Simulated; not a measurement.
**Run report: NbN, geometry relaxation (part 1 of 2)**

The run: geometry relaxation of NbN (Fm-3m, 2 atoms in the cell). Method and program: DFT PBE, scalar-relativistic, plane waves, PAW, no spin polarisation.

The structure derives from an entry of the Crystallography Open Database. It belongs to a series of runs on one base structure; here: relaxed at 35 GPa. Figures and captions count atoms from 1; the log counts them from 0 in places.

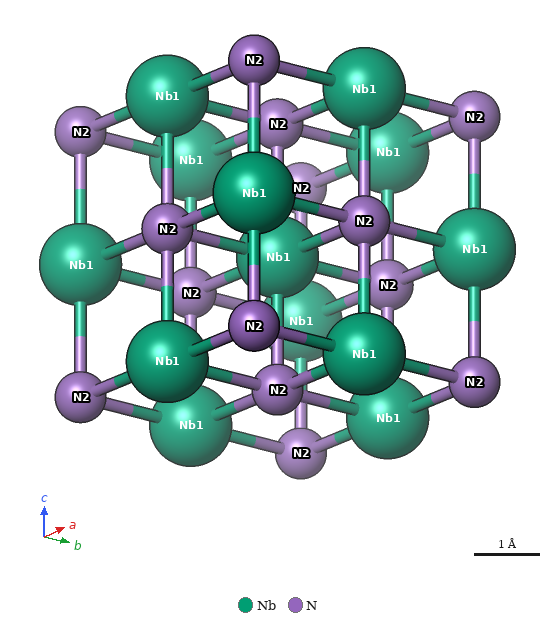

The starting structure (ball-and-stick view of the cell 4 times as large as that of the calculation, set on its symmetry axes, seen at an oblique angle; atoms are numbered from 1 in the order of the input).

Results in brief:

```tsv
quantity	value
outcome	converged
space group (tolerance 0.01 Å)	Fm-3m (225)
electrons treated	18
free energy	−4938.0529 eV
Fermi energy	22.312 eV
gap on the k-point mesh	none (metallic)
pressure	35.00 GPa
final volume	19.71 Å³
largest force (length of the vector) at the end	under 0.001 eV/Å
final cell	a = 3.032 Å, b = 3.032 Å, c = 3.032 Å, α = 60.00°, β = 60.00°, γ = 60.00°
hardware	1 thread of AMD EPYC (Zen 5), 64 GiB of memory available, shared host
wall time	9.5 s
peak memory	0.42 GiB
```

Remarks:

Results for this metal are sensitive to the k-point mesh. The cell was relaxed to the target pressure of the input; what is minimised is then the enthalpy E + pV.

Input file:
```yaml
crystal:
  lattice:
    - [0.0, 2.1731927922, 2.1731927922]
    - [2.1731927922, 0.0, 2.1731927922]
    - [2.1731927922, 2.1731927922, 0.0]
  atoms:
    - { symbol: Nb, position: [0.5, 0.5, 0.5] }
    - { symbol: "N", position: [0.0, 0.0, 0.0] }
basis:
  ecutwfc: 420
kpoints:
  mp_grid: { grid: [16, 16, 16] }
hamiltonian:
  xc: pbe
scf:
  occupations: { method: fermi_dirac, width: 0.15 }
output:
  forces: true
  stress: true
  eigenvalues: true
  write_density: true
  write_potential: true
  elf: true
  volumetric_format: npy
relax:
  adjacent_minimum: "off"
  f_tol: 0.001
  max_steps: 60
  cell: { stress_tol: 0.02, p_target: 35.0 }
```

Command:
```bash
dft run input.yaml --threads 1 --pin off --max-ram 3072MiB --backend cpu --events-out ev --progress --plain --runs-dir out
```

Log:
```
Engine: dft, x86_64-unknown-linux-gnu
Pseudopotentials: kind: paw
Pseudopotential: Nb, paw, valence charge 13, recommended cutoff 420 eV (normal), Nb.paw
Pseudopotential: N, paw, valence charge 5, recommended cutoff 420 eV (normal), N.paw
Functional definition: PBE
  parameter kappa = 0.804
  parameter beta = 0.06672455060314922
  exchange = pbe_x(kappa = kappa, mu = beta*pi^2/3)
  correlation = pbe_c(beta = beta)
Crystal: 2 atoms, lattice volume = 20.527 Å³
Basis set: ecut = 420 eV, 411 PW (Γ), exchange–correlation on 48×48×48 points (8 copies of the dense FFT grid, shifted against one another)
Bands: 13, of which v1, the nominal top of the filled ones, is band 9 counted from 1 (8 counted from 0)
Symmetry: 48 space group operations
Space group: Fm-3m (ITA 225), of the structure as read, at distance tolerance 2.7e-5 Å
k-points: 145 of 4096
Non-local potential: Nb, projectors of the file, l = 0: 3, l = 1: 2, l = 2: 2, l = 3: 1
Non-local potential: N, projectors of the file, l = 0: 2, l = 1: 2, l = 2: 1
PAW form: soft (Blöchl's): semilocal exchange-correlation on the pseudo side does not see the compensation charge
PAW one-centre angular grid: Nb, 590 points (default); XC on 64 Gauss nodes
PAW one-centre angular grid: N, 110 points (default); XC on 64 Gauss nodes
Initial density: superposition of atomic densities (neutral atoms: chi_scale 0, normalization atom), corrected by the library's trained network
Initial wavefunctions: pseudopotential atomic-orbital guess
Functional: x = pbe(κ = 0.804, μ = 0.2195149727645171), c = pbe(β = 0.06672455060314922)
SCF iter   1: F=—  HF=-4938.187018 eV  |F-HF|=—  |Δ(HF+E_count)|=         —  Δρ=1.85e-3  dr2=2.35e-4  ethr=1.77e-3  ⟨swp⟩=5.0  Hψ=21673  notcnv=0  defer=10
automatic band count: the SCF goes on with 17 bands, as 13 were too few: the levels above may hold too much charge
preconditioner: auto → none  [metal: Δε(μ)=0.019 eV  Ē_g=15.411 eV  σ=0.150 eV  W_gap=0.03  n_scr=8 (ndim 8)  ℏωp=25.9 eV  f_vac=0.000  D(μ)=0.93/eV (n_scr^D=8)  sad-step TF]
SCF iter   2: F=—  HF=-4938.187198 eV  |F-HF|=—  |Δ(HF+E_count)|=   1.80e-4  Δρ=1.05e-3  dr2=8.40e-5  ethr=1.31e-6  ⟨swp⟩=2.3  Hψ=4723  notcnv=0  defer=10
SCF iter   3: F=—  HF=-4938.187301 eV  |F-HF|=—  |Δ(HF+E_count)|=   1.04e-4  Δρ=1.51e-4  dr2=2.97e-6  ethr=4.67e-7  ⟨swp⟩=2.2  Hψ=2990  notcnv=0  defer=10
SCF iter   4: F=—  HF=-4938.187301 eV  |F-HF|=—  |Δ(HF+E_count)|=   3.35e-7  Δρ=4.45e-5  dr2=1.66e-7  ethr=1.65e-8  ⟨swp⟩=1.4  Hψ=2604  notcnv=0  defer=10
iter 5 did not close the SCF: its close was put off for the readings that it lacked (scf_convergence_deferred on its scf_iter line)
SCF iter   5: F=-4938.187301 eV  HF=-4938.187301 eV  |F-HF|=5.94e-9  |Δ(HF+E_count)|=   1.69e-7  Δρ=7.98e-6  dr2=7.63e-9  ethr=9.24e-10  ⟨swp⟩=2.9  Hψ=3811  notcnv=0  defer=10
SCF iter   6: F=-4938.187301 eV  HF=-4938.187301 eV  |F-HF|=2.63e-10  |Δ(HF+E_count)|=   2.44e-9  Δρ=2.13e-6  dr2=4.13e-10  ethr=4.24e-11  ⟨swp⟩=6.4  Hψ=12192  notcnv=0
SCF 1 converged in 6 iterations: F = -4938.187301 eV  dr2 = 4.13e-10
  greatest PAW one-centre occupation: 0.998 electrons in one spin orbital (limit 2), on the Nb atom at site 0 (counted from 0), in its partial waves of l = 0
relax step   1: F+E_penalty+E_count = -4938.18730100 eV  Δ(F+E_penalty+E_count) = +0.000e0 eV  max|allowed force component| = 1.068e-29 eV/Å  Δτ_max = 0.0000 Å  P = +17.999 GPa  Ω = 20.527 Å³  (6 SCF iters, dr2 threshold 1.00e-7 eV, accepted)
Crystal: 2 atoms, lattice volume = 19.286 Å³
Basis set: ecut = 420 eV, 339 PW (Γ), exchange–correlation on 48×48×48 points (8 copies of the dense FFT grid, shifted against one another)
Bands: 17, of which v1, the nominal top of the filled ones, is band 9 counted from 1 (8 counted from 0)
Initial density: handed on by an earlier stage of this run
Initial wavefunctions: those handed on with the density
iter 1 solved again at ethr=2.39e-4 eV; its pass at ethr=3.10e-3 eV (dr2=4.30e-2 eV) is discarded
SCF iter   1: F=—  HF=-4937.961429 eV  |F-HF|=—  |Δ(HF+E_count)|=         —  Δρ=1.50e-2  dr2=4.35e-2  ethr=2.39e-4  ⟨swp⟩=1.0  Hψ=15104  notcnv=0
preconditioner: auto → none  [metal: Δε(μ)=0.019 eV  Ē_g=25.445 eV  σ=0.150 eV  W_gap=0.03  n_scr=8 (ndim 8)  ℏωp=33.8 eV  f_vac=0.000  D(μ)=0.86/eV (n_scr^D=8)]
SCF iter   2: F=—  HF=-4937.952823 eV  |F-HF|=—  |Δ(HF+E_count)|=   8.61e-3  Δρ=6.24e-3  dr2=8.47e-3  ethr=2.39e-4  ⟨swp⟩=1.0  Hψ=2465  notcnv=0
SCF iter   3: F=—  HF=-4937.950957 eV  |F-HF|=—  |Δ(HF+E_count)|=   1.87e-3  Δρ=7.40e-4  dr2=6.38e-5  ethr=4.70e-5  ⟨swp⟩=1.3  Hψ=2653  notcnv=0
SCF iter   4: F=—  HF=-4937.950960 eV  |F-HF|=—  |Δ(HF+E_count)|=   2.78e-6  Δρ=1.16e-4  dr2=1.47e-6  ethr=3.55e-7  ⟨swp⟩=2.1  Hψ=2961  notcnv=0
iter 5 did not close the SCF: its close was put off for the readings that it lacked (scf_convergence_deferred on its scf_iter line)
SCF iter   5: F=-4937.950960 eV  HF=-4937.950960 eV  |F-HF|=8.62e-9  |Δ(HF+E_count)|=   1.75e-7  Δρ=1.31e-5  dr2=5.94e-9  ethr=8.19e-9  ⟨swp⟩=2.6  Hψ=3861  notcnv=0
SCF iter   6: F=-4937.950960 eV  HF=-4937.950960 eV  |F-HF|=9.09e-13  |Δ(HF+E_count)|=   9.51e-9  Δρ=6.07e-7  dr2=2.37e-11  ethr=3.30e-11  ⟨swp⟩=4.7  Hψ=11163  notcnv=0
SCF 2 converged in 6 iterations: F = -4937.950960 eV  dr2 = 2.37e-11
relax step   2: F+E_penalty+E_count = -4937.95095975 eV  Δ(F+E_penalty+E_count) = +2.363e-1 eV  max|allowed force component| = 6.787e-30 eV/Å  Δτ_max = 0.0000 Å  P = +45.352 GPa  Ω = 19.286 Å³  energy of the carried Pulay correction = +3.519e-3 eV  (6 SCF iters, dr2 threshold 2.00e-7 eV, accepted)
Crystal: 2 atoms, lattice volume = 19.738 Å³
Basis set: ecut = 420 eV, 387 PW (Γ), exchange–correlation on 48×48×48 points (8 copies of the dense FFT grid, shifted against one another)
iter 1 solved again at ethr=3.89e-5 eV; its pass at ethr=3.10e-3 eV (dr2=7.00e-3 eV) is discarded
SCF iter   1: F=—  HF=-4938.063385 eV  |F-HF|=—  |Δ(HF+E_count)|=         —  Δρ=5.87e-3  dr2=6.88e-3  ethr=3.89e-5  ⟨swp⟩=1.0  Hψ=13765  notcnv=0
preconditioner: auto → none  [metal: Δε(μ)=0.014 eV  Ē_g=25.174 eV  σ=0.150 eV  W_gap=0.02  n_scr=8 (ndim 8)  ℏωp=33.4 eV  f_vac=0.000  D(μ)=0.89/eV (n_scr^D=8)]
SCF iter   2: F=—  HF=-4938.062058 eV  |F-HF|=—  |Δ(HF+E_count)|=   1.33e-3  Δρ=2.48e-3  dr2=1.39e-3  ethr=3.82e-5  ⟨swp⟩=1.0  Hψ=2465  notcnv=0
SCF iter   3: F=—  HF=-4938.061754 eV  |F-HF|=—  |Δ(HF+E_count)|=   3.03e-4  Δρ=2.94e-4  dr2=1.09e-5  ethr=7.75e-6  ⟨swp⟩=1.2  Hψ=2591  notcnv=0
SCF iter   4: F=—  HF=-4938.061752 eV  |F-HF|=—  |Δ(HF+E_count)|=   2.60e-6  Δρ=4.88e-5  dr2=2.78e-7  ethr=6.07e-8  ⟨swp⟩=2.2  Hψ=2998  notcnv=0
iter 5 did not close the SCF: its close was put off for the readings that it lacked (scf_convergence_deferred on its scf_iter line)
SCF iter   5: F=-4938.061752 eV  HF=-4938.061752 eV  |F-HF|=1.38e-9  |Δ(HF+E_count)|=   2.99e-8  Δρ=5.00e-6  dr2=8.81e-10  ethr=1.55e-9  ⟨swp⟩=2.6  Hψ=3934  notcnv=0
SCF iter   6: F=-4938.061752 eV  HF=-4938.061752 eV  |F-HF|=3.64e-12  |Δ(HF+E_count)|=   1.45e-9  Δρ=3.30e-7  dr2=8.55e-12  ethr=4.89e-12  ⟨swp⟩=4.2  Hψ=10370  notcnv=0
SCF 3 converged in 6 iterations: F = -4938.061752 eV  dr2 = 8.55e-12
relax step   3: F+E_penalty+E_count = -4938.06175176 eV  Δ(F+E_penalty+E_count) = -1.108e-1 eV  max|allowed force component| = 8.497e-30 eV/Å  Δτ_max = 0.0000 Å  P = +34.408 GPa  Ω = 19.738 Å³  energy of the carried Pulay correction = +2.213e-3 eV  (6 SCF iters, dr2 threshold 2.00e-7 eV, accepted)
Crystal: 2 atoms, lattice volume = 19.712 Å³
iter 1 solved again at ethr=1.21e-7 eV; its pass at ethr=3.10e-3 eV (dr2=2.17e-5 eV) is discarded
SCF iter   1: F=—  HF=-4938.056256 eV  |F-HF|=—  |Δ(HF+E_count)|=         —  Δρ=3.24e-4  dr2=2.09e-5  ethr=1.21e-7  ⟨swp⟩=1.0  Hψ=11834  notcnv=0
preconditioner: auto → none  [metal: Δε(μ)=0.004 eV  Ē_g=25.184 eV  σ=0.150 eV  W_gap=0.01  n_scr=8 (ndim 8)  ℏωp=33.5 eV  f_vac=0.000  D(μ)=0.89/eV (n_scr^D=8)]
SCF iter   2: F=—  HF=-4938.056249 eV  |F-HF|=—  |Δ(HF+E_count)|=   6.69e-6  Δρ=1.36e-4  dr2=4.19e-6  ethr=1.16e-7  ⟨swp⟩=1.0  Hψ=2465  notcnv=0
iter 3 did not close the SCF: its close was put off for the readings that it lacked (scf_convergence_deferred on its scf_iter line)
SCF iter   3: F=-4938.056248 eV  HF=-4938.056248 eV  |F-HF|=1.26e-8  |Δ(HF+E_count)|=   9.18e-7  Δρ=1.66e-5  dr2=3.39e-8  ethr=2.33e-8  ⟨swp⟩=1.1  Hψ=2576  notcnv=0
iter 4 did not close the SCF: its close was put off for the readings that it lacked (scf_convergence_deferred on its scf_iter line)
SCF iter   4: F=-4938.056248 eV  HF=-4938.056248 eV  |F-HF|=2.80e-10  |Δ(HF+E_count)|=  4.10e-10  Δρ=2.82e-6  dr2=9.80e-10  ethr=1.88e-10  ⟨swp⟩=2.3  Hψ=3130  notcnv=0
iter 5 did not close the SCF: its close was put off for the readings that it lacked (scf_convergence_deferred on its scf_iter line)
SCF iter   5: F=-4938.056248 eV  HF=-4938.056248 eV  |F-HF|=6.37e-12  |Δ(HF+E_count)|=  6.18e-11  Δρ=2.81e-7  dr2=3.02e-12  ethr=5.45e-12  ⟨swp⟩=2.6  Hψ=3929  notcnv=0
SCF iter   6: F=-4938.056248 eV  HF=-4938.056248 eV  |F-HF|=2.73e-12  |Δ(HF+E_count)|=  6.37e-12  Δρ=1.29e-8  dr2=1.29e-14  ethr=1.00e-12  ⟨swp⟩=3.2  Hψ=8249  notcnv=0
SCF 4 converged in 6 iterations: F = -4938.056248 eV  dr2 = 1.29e-14
relax step   4: F+E_penalty+E_count = -4938.05624810 eV  Δ(F+E_penalty+E_count) = +5.504e-3 eV  max|allowed force component| = 4.891e-29 eV/Å  Δτ_max = 0.0000 Å  P = +34.999 GPa  Ω = 19.712 Å³  energy of the carried Pulay correction = +2.287e-3 eV  (6 SCF iters, dr2 threshold 2.00e-7 eV, accepted)
Initial wavefunctions: pseudopotential atomic-orbital guess (no wavefunctions were taken with the density)
iter 1 solved again at ethr=1.66e-8 eV; its pass at ethr=3.10e-3 eV (dr2=2.99e-6 eV) is discarded
SCF iter   1: F=—  HF=-4938.054385 eV  |F-HF|=—  |Δ(HF+E_count)|=         —  Δρ=2.07e-4  dr2=1.31e-6  ethr=1.66e-8  ⟨swp⟩=3.1  Hψ=18378  notcnv=0
preconditioner: auto → none  [metal: Δε(μ)=0.005 eV  Ē_g=25.184 eV  σ=0.150 eV  W_gap=0.01  n_scr=8 (ndim 8)  ℏωp=33.5 eV  f_vac=0.000  D(μ)=0.89/eV (n_scr^D=8)]
SCF iter   2: F=—  HF=-4938.054382 eV  |F-HF|=—  |Δ(HF+E_count)|=   2.72e-6  Δρ=9.87e-5  dr2=2.33e-7  ethr=7.25e-9  ⟨swp⟩=2.1  Hψ=3129  notcnv=0
SCF iter   3: F=—  HF=-4938.054383 eV  |F-HF|=—  |Δ(HF+E_count)|=   5.78e-7  Δρ=9.34e-6  dr2=3.01e-9  ethr=1.29e-9  ⟨swp⟩=2.0  Hψ=3203  notcnv=0
SCF iter   4: F=—  HF=-4938.054383 eV  |F-HF|=—  |Δ(HF+E_count)|=   6.43e-9  Δρ=5.86e-7  dr2=5.05e-11  ethr=1.67e-11  ⟨swp⟩=2.1  Hψ=3169  notcnv=0
iter 5 did not close the SCF: its close was put off for the readings that it lacked (scf_convergence_deferred on its scf_iter line)
SCF iter   5: F=-4938.054383 eV  HF=-4938.054383 eV  |F-HF|=0.00e0  |Δ(HF+E_count)|=  1.27e-11  Δρ=1.43e-7  dr2=1.83e-12  ethr=1.00e-12  ⟨swp⟩=1.9  Hψ=3418  notcnv=0
SCF iter   6: F=-4938.054383 eV  HF=-4938.054383 eV  |F-HF|=1.82e-12  |Δ(HF+E_count)|=  1.82e-12  Δρ=1.03e-8  dr2=1.89e-14  ethr=1.00e-12  ⟨swp⟩=3.0  Hψ=8224  notcnv=0
SCF 5 converged in 6 iterations: F = -4938.054383 eV  dr2 = 1.89e-14
relax step   5: F+E_penalty+E_count = -4938.05438271 eV  Δ(F+E_penalty+E_count) = +1.865e-3 eV  max|allowed force component| = 6.548e-29 eV/Å  Δτ_max = 0.0000 Å  P = +34.847 GPa  Ω = 19.712 Å³  stress off target by 1.53e-1 GPa  SCF on the basis re-selected at this cell (its energy is not comparable with the rows above)  (6 SCF iters)
basis re-selected at this cell: Δ(F+E_penalty+E_count) = +1.865e-3 eV, ΔP = -0.152 GPa vs the last step (what re-selecting the basis moved, of the pressure what is left beyond the Pulay correction that the steps carried, after the strain that the cell walked since its last selection, with what the two solves' SCF thresholds leave and, on support functions, any second-order correction that the steps lacked; it is no measure of the basis error at this ecutwfc). This SCF's stress stands 1.53e-1 GPa from its target on what of the cell is left free (relax.cell.stress_tol is 2.00e-2 GPa) and its largest allowed force component is 6.55e-29 eV/Å (relax.f_tol is 1.00e-3 eV/Å): not within both, so this SCF does not close the relaxation
Crystal: 2 atoms, lattice volume = 19.705 Å³
iter 1 solved again at ethr=8.17e-9 eV; its pass at ethr=3.10e-3 eV (dr2=1.47e-6 eV) is discarded
```
